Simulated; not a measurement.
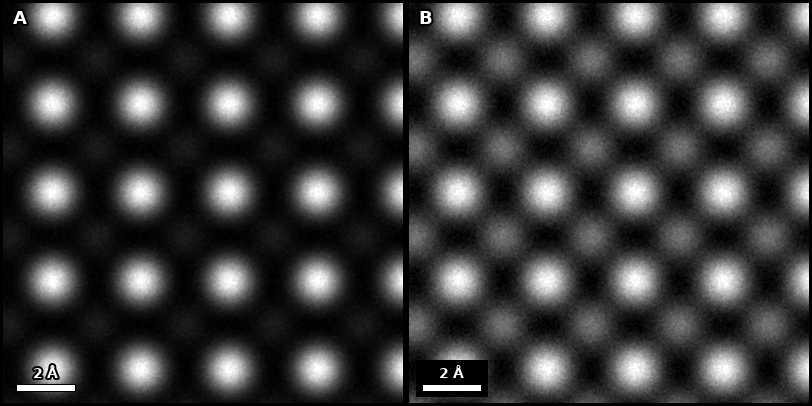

Two simulated images of the same area of TiOs (Pm-3m, No. 221) along [001], with a probe of 1.22 Å. One is incoherent Z contrast (Z^1.7 per atom), the other the projected potential of neutral atoms blurred by the probe (iDPC-like, thin sample). Brightness is counted from the darkest point of the image. Shot noise was added. Atomic positions: coordinates from a relaxation with DFT PBE, scalar-relativistic, plane waves, PAW.

Which panel is which, and how can one tell?

A is the Z-contrast image and B the potential image. The columns of 1 Ti per repeat reach about 10 % of the brightest peak (1 Os) in A but about 44 % in B, mainly since the potential grows much more slowly with atomic number.

Time and hardware: a run of the PBE cell relaxation behind this (2 atoms in its input) took 5.6 s of wall time on 4 threads of Arm Neoverse V1, with a peak memory of 0.39 GiB. The host was shared, and the program was a development build.
